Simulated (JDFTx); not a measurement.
**Band-structure run of HfTe2**

The run: band-structure run of HfTe2 (P-3m1, 3 atoms in the cell). Method and program: Kohn-Sham DFT of a periodic cell, LDA, PseudoDojo-SR-LDA-0.4.1-standard, no spin polarisation (JDFTx 1.7.0 (patched build)).

The structure derives from a Materials Project entry.

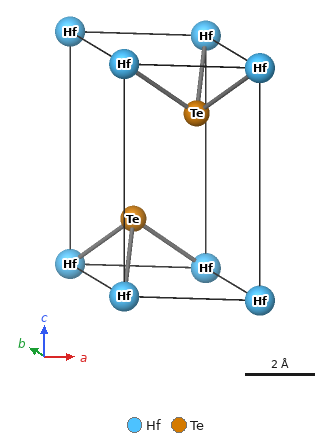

*The structure as given in the input (ball-and-stick view of the cell of the calculation, seen slightly off an axis).*

Results in brief:

```json
{"quantity": "outcome", "value": "converged"}
{"quantity": "space group (tolerance 0.01 Å)", "value": "P-3m1 (164)"}
{"quantity": "electrons treated", "value": "44"}
{"quantity": "Fermi energy of the self-consistent step", "value": "8.854 eV"}
{"quantity": "gap on the band path", "value": "0.00 eV"}
{"quantity": "hardware", "value": "1 thread of Intel Xeon (Granite Rapids), 16 GiB of memory available, shared host"}
{"quantity": "wall time", "value": "75 s"}
{"quantity": "peak memory", "value": "0.29 GiB"}
```

Points of doubt noted for this run: coarse mesh. Spin–orbit coupling is left out, which matters for Hf.

Input file:
```
lattice \
    7.5445428678    -3.7722714340     0.0000000000 \
    0.0000000000     6.5337657835     0.0000000000 \
    0.0000000000     0.0000000000    13.2892395309
coords-type Lattice
ion Hf     0.0000000000     0.0000000000     0.0000000000 1
ion Te     0.6666666667     0.3333333333     0.7526993500 1
ion Te     0.3333333333     0.6666666667     0.2473006500 1

ion-species pseudo/Hf.upf
ion-species pseudo/Te.upf
elec-cutoff 40 320
elec-ex-corr lda-PW
elec-smearing Fermi 0.0018374661
elec-n-bands 30
electronic-minimize nIterations 30 energyDiffThreshold 1e-06
davidson-band-ratio 1.3
forces-output-coords Cartesian
include path.kpoints
symmetries none
fix-electron-density run.$VAR

dump-name bands.$VAR
dump End Ecomponents EigStats BandEigs Kpoints Forces
```

File path.kpoints:
```
kpoint +0.0000000000 +0.0000000000 +0.0000000000 0.020000000000
kpoint +0.0833333333 +0.0000000000 +0.0000000000 0.020000000000
kpoint +0.1666666667 +0.0000000000 +0.0000000000 0.020000000000
kpoint +0.2500000000 +0.0000000000 +0.0000000000 0.020000000000
kpoint +0.3333333333 +0.0000000000 +0.0000000000 0.020000000000
kpoint +0.4166666667 +0.0000000000 +0.0000000000 0.020000000000
kpoint +0.5000000000 +0.0000000000 +0.0000000000 0.020000000000
kpoint +0.4444444444 +0.1111111111 +0.0000000000 0.020000000000
kpoint +0.3888888889 +0.2222222222 +0.0000000000 0.020000000000
kpoint +0.3333333333 +0.3333333333 +0.0000000000 0.020000000000
kpoint +0.2916666667 +0.2916666667 +0.0000000000 0.020000000000
kpoint +0.2500000000 +0.2500000000 +0.0000000000 0.020000000000
kpoint +0.2083333333 +0.2083333333 +0.0000000000 0.020000000000
kpoint +0.1666666667 +0.1666666667 +0.0000000000 0.020000000000
kpoint +0.1250000000 +0.1250000000 +0.0000000000 0.020000000000
kpoint +0.0833333333 +0.0833333333 +0.0000000000 0.020000000000
kpoint +0.0416666667 +0.0416666667 +0.0000000000 0.020000000000
kpoint +0.0000000000 +0.0000000000 +0.0000000000 0.020000000000
kpoint +0.0000000000 +0.0000000000 +0.1666666667 0.020000000000
kpoint +0.0000000000 +0.0000000000 +0.3333333333 0.020000000000
kpoint +0.0000000000 +0.0000000000 +0.5000000000 0.020000000000
kpoint +0.0714285714 +0.0000000000 +0.5000000000 0.020000000000
kpoint +0.1428571429 +0.0000000000 +0.5000000000 0.020000000000
kpoint +0.2142857143 +0.0000000000 +0.5000000000 0.020000000000
kpoint +0.2857142857 +0.0000000000 +0.5000000000 0.020000000000
kpoint +0.3571428571 +0.0000000000 +0.5000000000 0.020000000000
kpoint +0.4285714286 +0.0000000000 +0.5000000000 0.020000000000
kpoint +0.5000000000 +0.0000000000 +0.5000000000 0.020000000000
kpoint +0.4583333333 +0.0833333333 +0.5000000000 0.020000000000
kpoint +0.4166666667 +0.1666666667 +0.5000000000 0.020000000000
kpoint +0.3750000000 +0.2500000000 +0.5000000000 0.020000000000
kpoint +0.3333333333 +0.3333333333 +0.5000000000 0.020000000000
kpoint +0.2962962963 +0.2962962963 +0.5000000000 0.020000000000
kpoint +0.2592592593 +0.2592592593 +0.5000000000 0.020000000000
kpoint +0.2222222222 +0.2222222222 +0.5000000000 0.020000000000
kpoint +0.1851851852 +0.1851851852 +0.5000000000 0.020000000000
kpoint +0.1481481481 +0.1481481481 +0.5000000000 0.020000000000
kpoint +0.1111111111 +0.1111111111 +0.5000000000 0.020000000000
kpoint +0.0740740741 +0.0740740741 +0.5000000000 0.020000000000
kpoint +0.0370370370 +0.0370370370 +0.5000000000 0.020000000000
kpoint +0.0000000000 +0.0000000000 +0.5000000000 0.020000000000
kpoint +0.5000000000 +0.0000000000 +0.5000000000 0.020000000000
kpoint +0.5000000000 +0.0000000000 +0.3750000000 0.020000000000
kpoint +0.5000000000 +0.0000000000 +0.2500000000 0.020000000000
kpoint +0.5000000000 +0.0000000000 +0.1250000000 0.020000000000
kpoint +0.5000000000 +0.0000000000 +0.0000000000 0.020000000000
kpoint +0.3333333333 +0.3333333333 +0.0000000000 0.020000000000
kpoint +0.3333333333 +0.3333333333 +0.1666666667 0.020000000000
kpoint +0.3333333333 +0.3333333333 +0.3333333333 0.020000000000
kpoint +0.3333333333 +0.3333333333 +0.5000000000 0.020000000000
```

Run as:
```bash
jdftx -c 1 -i bands.in -o bands.out
```

Log:
```
*************** JDFTx 1.7.0 (patched build) ***************

Input parsed successfully to the following command list (including defaults):
[... the input with its defaults ...]

---------- Initializing the Grid ----------
R =
[      7.54454     -3.77227            0  ]
[            0      6.53377            0  ]
[            0            0      13.2892  ]
unit cell volume = 655.083
G =
[   0.832812   0.480824         -0  ]
[          0   0.961648          0  ]
[          0         -0   0.472802  ]
Minimum fftbox size, Smin = [  64  64  108  ]
Chosen fftbox size, S = [  64  64  108  ]

---------- Initializing tighter grid for wavefunction operations ----------
R =
[      7.54454     -3.77227            0  ]
[            0      6.53377            0  ]
[            0            0      13.2892  ]
unit cell volume = 655.083
G =
[   0.832812   0.480824         -0  ]
[          0   0.961648          0  ]
[          0         -0   0.472802  ]
Minimum fftbox size, Smin = [  44  44  76  ]
Chosen fftbox size, S = [  48  48  80  ]

---------- Exchange Correlation functional ----------
Initalized Slater LDA exchange.
Initalized Perdew-Wang LDA correlation.

---------- Setting up pseudopotentials ----------
Width of ionic core gaussian charges (only for fluid interactions / plotting) set to 0

Reading pseudopotential file 'pseudo/Hf.upf':
  'Hf' pseudopotential, 'SLA  PW   NOGX NOGC' functional
  Generated using ONCVPSP code by D. R. Hamann
  12 valence electrons, 4 orbitals, 8 projectors, 1001 radial grid points, with lMax = 3
    5S    l: 0   occupation:  2.0   eigenvalue: -2.468627
    5P    l: 1   occupation:  6.0   eigenvalue: -1.312511
    5D    l: 2   occupation:  2.0   eigenvalue: -0.105476
    6S    l: 0   occupation:  2.0   eigenvalue: -0.193355
  Core radius for overlap checks: 2.38 bohrs.

Reading pseudopotential file 'pseudo/Te.upf':
  'Te' pseudopotential, 'SLA  PW   NOGX NOGC' functional
  Generated using ONCVPSP code by D. R. Hamann
  16 valence electrons, 3 orbitals, 6 projectors, 1001 radial grid points, with lMax = 2
    4D    l: 2   occupation: 10.0   eigenvalue: -1.532468
    5S    l: 0   occupation:  2.0   eigenvalue: -0.564382
    5P    l: 1   occupation:  4.0   eigenvalue: -0.224579
  Core radius for overlap checks: 2.04 bohrs.

Initialized 2 species with 3 total atoms.

Folded 50 k-points by 1x1x1 to 50 k-points.

---------- Setting up k-points, bands, fillings ----------
No reducable k-points.
Computing the number of bands and number of electrons
Calculating initial fillings.
nElectrons:  44.000000   nBands: 30   nStates: 50

----- Setting up reduced wavefunction bases (one per k-point) -----
average nbasis = 7918.800 , ideal nbasis = 7915.541

---------- Setting up ewald sum ----------
Optimum gaussian width for ewald sums = 2.885064 bohr.
Real space sum over 1521 unit cells with max indices [  6  6  4  ]
Reciprocal space sum over 2057 terms with max indices [  5  5  8  ]

---------- Allocating electronic variables ----------
Reading n from file 'run.n' ... done
Initializing wave functions:  linear combination of atomic orbitals
Note: number of bands (30) exceeds available atomic orbitals (28)

----------- Band structure minimization -------------
Minimization will be done independently for each quantum number.

---- Minimization of quantum number:     0  [ +0.0000000 +0.0000000 +0.0000000 ]  0.040000000 ----
BandDavidson: Iter:   0  Eband: -0.353382575174727
BandDavidson: Iter:   1  Eband: -0.378008895191395  dEband: -2.462632e-02
BandDavidson: Iter:   2  Eband: -0.382417964082489  dEband: -4.409069e-03
BandDavidson: Iter:   3  Eband: -0.383783080814531  dEband: -1.365117e-03
[... 683 lines of inner loops ...]
BandDavidson: Iter:   7  Eband: -0.387831004119563  dEband: -2.029016e-06
BandDavidson: Iter:   8  Eband: -0.387831731352940  dEband: -7.272334e-07
BandDavidson: Converged (dEband<1.000000e-06)
	FillingsUpdate:  mu: +0.330394242  nElectrons: 44.000000
WARNING: these k-points are no uniform mesh, so that mu and the fillings of partly filled bands are only those of these points: take mu from the calculation that made the density or potential.

Dumping 'bands.eigStats' ...
	eMin: -1.988723 at state 17 ( [ +0.000000 +0.000000 +0.000000 ] spin 0 )
	HOMO: +0.329484 at state 5 ( [ +0.416667 +0.000000 +0.000000 ] spin 0 )
	mu  : +0.330394
	LUMO: +0.330693 at state 40 ( [ +0.000000 +0.000000 +0.500000 ] spin 0 )
	eMax: +0.609579 at state 10 ( [ +0.291667 +0.291667 +0.000000 ] spin 0 )
	HOMO-LUMO gap: +0.001210
	Optical gap  : +0.018587 at state 17 ( [ +0.000000 +0.000000 +0.000000 ] spin 0 )
Done!
```
